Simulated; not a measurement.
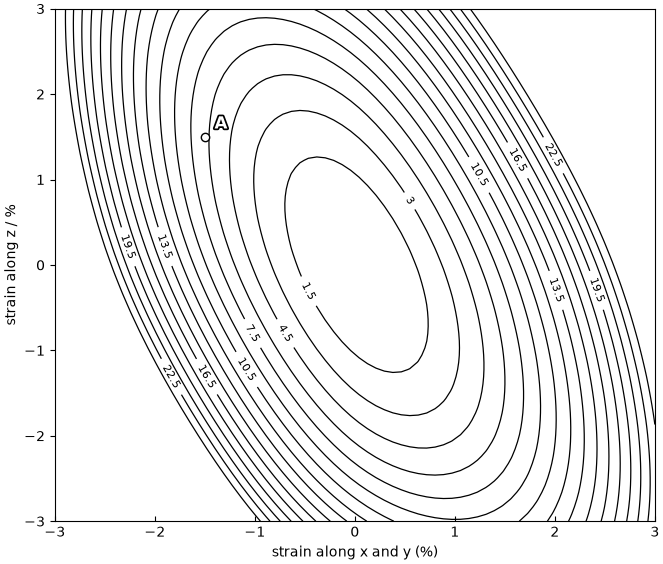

AlRu (Pm-3m, No. 221; 2 atoms in the cell). The cell is strained homogeneously, by one strain along x and y and another along z, with fractional coordinates fixed (x, y and z along the cube axes). Coordinates scanned: (1) strain along x and y; (2) strain along z. Grid: 5 × 5 points. Energies are in meV/atom, from the lowest grid point. Theory: DFT PBE, scalar-relativistic, plane waves, PAW. Settings: cutoff 420 eV, k-mesh 20×20×20, gaussian smearing 0.15 eV, no spin polarisation.

In the figure: contour lines labelled in meV/atom (none above 24), the point A. Between grid points the surface is interpolated.

Q: Which way does the force act at A, and how strong is it?

A: A, at strain along x and y = −1.5 %, strain along z = 1.5 %, is not a stationary point. The computed force is 8.5 meV/atom for each 1 % towards larger values of strain along x and y and nearly zero along strain along z.
